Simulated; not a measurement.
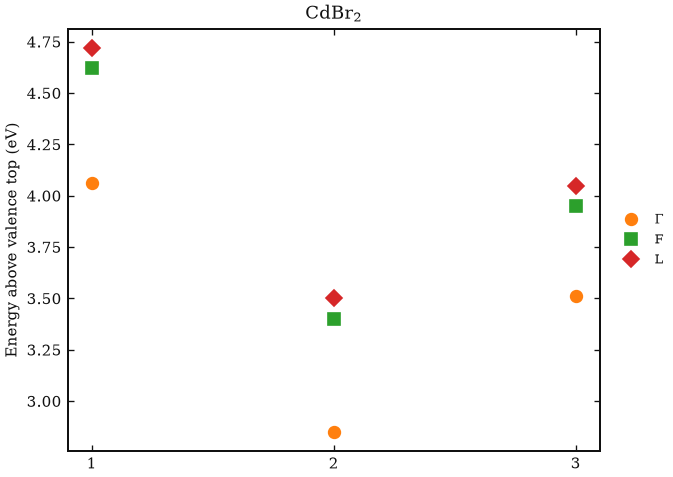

Lowest conduction level at each named k point, counted from the valence-band top at Γ, by several methods on one cell of CdBr₂, space group R-3m (No. 166), 6 atoms in the primitive cell, relaxed with r2SCAN+rVV10, then under −5.01 % biaxial xy strain; a = 3.781 Å, c = 37.645 Å (hexagonal axes). All runs are without spin-orbit coupling and carry no moments. Points keep the names that they have in the unstrained cell. The names follow the standardised cell of this lattice; in reduced coordinates of the cell that was run, F is (0.5, 0, 0.5) and L is (0.5, 0, 0). The cell is at 6 GPa in PBE.

Which column is which method? They are r2SCAN, PBE and HSE06.

Answer. 1 is HSE06; 2 is PBE; 3 is r2SCAN.

| method | program | Γ (eV) | F (eV) | L (eV) |
| --- | --- | --- | --- | --- |
| PBE | unnamed code | 2.85 | 3.40 | 3.50 |
| r2SCAN | unnamed code | 3.51 | 3.95 | 4.05 |
| HSE06 | unnamed code | 4.06 | 4.62 | 4.72 |

Does HSE06 shift these levels rigidly from PBE?

Answer. The shifts are +1.21 eV at Γ, +1.22 eV at F and +1.22 eV at L, and at points that aren't plotted +1.22 eV (Z): over the named points that both runs hold, a spread of 0.01 eV on a mean of 1.22 eV, so one shift describes them well.

Settings. PBE: built-in PAW set, 8×8×8 k mesh, 420 eV cutoff, Fermi-Dirac smearing of 0.02 eV. r2SCAN: built-in PAW set, 8×8×8 k mesh, 500 eV cutoff, fixed occupations. HSE06: built-in PAW set, 4×4×4 k mesh, 420 eV cutoff, fixed occupations.

Spin-orbit coupling is left out, which matters for Br. The cell comes from a database of computed structures, and whether it is the stable form of this composition wasn't checked. LDA, GGA and most meta-GGA functionals understate gaps. r2SCAN and HSE06: the PAW data sets were made with another functional. HSE06: the k mesh is coarse, so the values aren't converged, least of all with exact exchange. The names follow the standardised cell of this lattice; in reduced coordinates of the cell that was run, Z is (0.5, 0.5, 0.5).

Wall time of the runs with 6 atoms in the input: PBE single point, 8.2 s; r2SCAN single point, 19 s; HSE06 single point, 2.4 min. They ran on 4 threads of Arm Neoverse V1. Launch command: `dft run input.yaml --threads 4 --pin off --max-ram 4608MiB --backend cpu --events-out ev --progress --plain --runs-dir out`. The times give a sense of scale, and aren't a controlled comparison. The hosts were shared, and the program was a development build.
